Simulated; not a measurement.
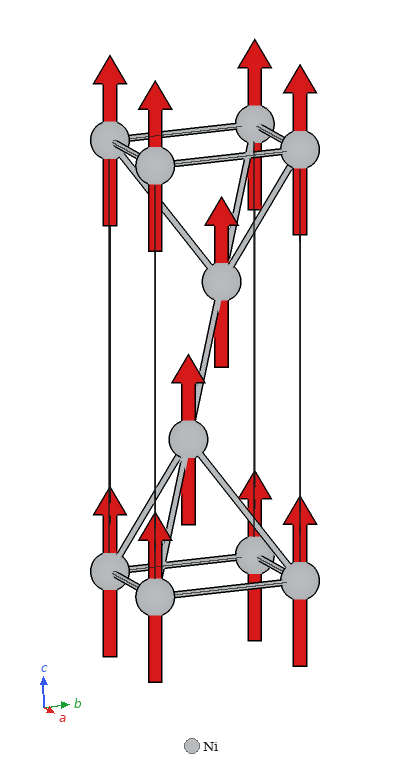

The figure gives a ball-and-stick picture of the atoms, viewed slightly off an axis. Thin lines show the cell (the run's own, in a reduced setting), with boundary atoms drawn in all their periodic places. Arrows are the site magnetic moments above 0.25 μB; longer means larger, and red and blue are up and down (without spin-orbit coupling the axis itself is arbitrary).

This is the state reached for Ni. Level of theory: DFT LDA, scalar-relativistic, plane waves, PAW. Settings were E_cut = 420 eV, k-points about 0.32 Å⁻¹ apart, Gaussian smearing of 0.1 eV, collinear spins.

Which kind of magnetic order is this?

Answer. Ferromagnetic (within this cell). Site moments: 3 Ni +0.6 μB. The net spin moment of the whole cell is 1.7 μB.

The cell started as a structure based on an entry of the Materials Project. The cell was then strained or its atoms displaced on purpose. The program was used for an electronic-structure calculation on it.

At this level of theory the cell isn't at rest (compressed, at 17 GPa), so its distances can differ from those at equilibrium, the more so the softer the solid, and its magnetic state may change on relaxation.

The LDA single point behind this (3 atoms in its input) needed 31 s of wall time on 4 threads of Intel Xeon Platinum 8375C (Ice Lake), with a peak memory of 1.3 GiB. The command was `dft run input.yaml --threads 4 --pin off --max-ram 8192MiB --backend cpu --events-out ev --progress --plain --runs-dir out`. The host was shared, and the program was a development build.
